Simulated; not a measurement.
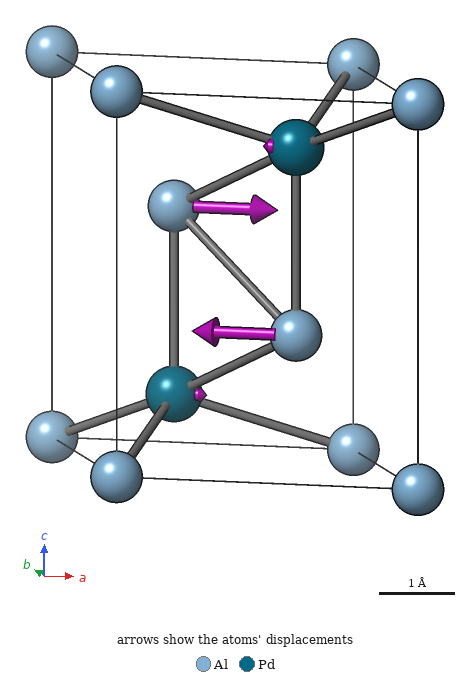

One vibrational mode of crystalline Al3Pd2 at the zone centre. The purple arrows are the displacements of the atoms (eigenvector over the root of the mass), of arbitrary overall length and sign. Style: ball-and-stick. Shown: the cell of the calculation, slightly off an axis.

Method: DFT PBE, scalar-relativistic, plane waves, PAW. Settings: plane-wave cutoff 420 eV; k-point mesh 12 × 12 × 8; occupations fermi dirac; smearing width 0.15 eV; no spin polarisation.

The frequencies depend somewhat on the k-mesh and the smearing.

### Describe the mode and give its frequency.

This is the E_g mode (doubly degenerate; one member of the set is drawn) at 7.33 THz, optical level 5 of 8, counted from below, Raman-active by symmetry. The Al (1a) atoms stay at rest; atoms of one kind move against one another, with no net shift of any sublattice; the kinetic energy is shared as Al 93 %, Pd 7 %.

The PBE phonon run behind this took 18 min (wall time) on one thread of Arm Neoverse V1, with a peak memory of 1.6 GiB. The command was `dft run input.yaml --threads 1 --pin off --max-ram 2560MiB --backend cpu --events-out ev --progress --plain --runs-dir out`. The host was shared, and the program was a development build.
